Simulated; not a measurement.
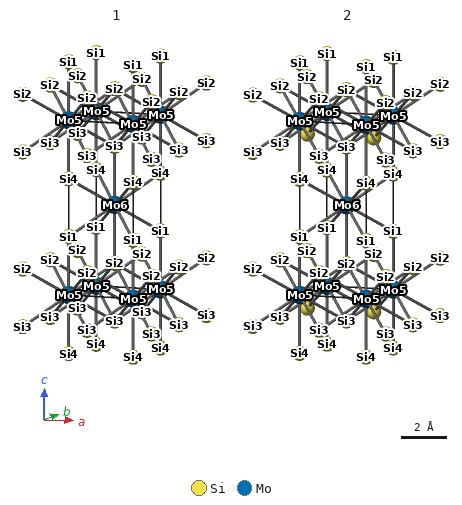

Two geometries of a crystal of Si₂Mo (set up in I4/mmm): one is the relaxed structure, the other was perturbed away from it. A ball-and-stick model of the cell of the calculation, seen slightly off an axis.

Computed with DFT PBE, scalar-relativistic, plane waves, PAW. (plane-wave cutoff 420 eV; k-point mesh 12 × 12 × 6; occupations gaussian; smearing width 0.1 eV; no spin polarisation)

**Which one is perturbed?**

Structure 1 is the perturbed one. Uniaxial strain along a, −3.0 %, is applied. The b and c axes and the atoms are relaxed. The energy rises by 14.0 meV per atom. The pressure goes from 0.0 to 3.7 GPa. The principal stresses (compression positive) are 11.1 GPa along a and none across it. The volume changes by −1.8 %, with a 3.217 → 3.120 Å (−3.0 %), b 3.217 → 3.243 Å (+0.8 %), c 7.873 → 7.907 Å (+0.4 %). The atoms keep their places relative to the cell (all moves are under 0.005 Å). Among the bonded contacts that change: Mo–Si 2.619 → 2.601 Å, Mo–Si 2.638 → 2.648 Å. The space group (tolerance 0.01 Å) goes from I4/mmm (No. 139) to Immm (No. 71).

Wall times with 6 atoms in the input, where recorded: PBE single point, 14 s on one thread of Arm Neoverse V1; PBE cell relaxation, 68 s on one thread of Intel Xeon 6975P-C (Granite Rapids). This isn't a like-for-like benchmark. The hosts were shared, so the times are rough. The program was a development build.
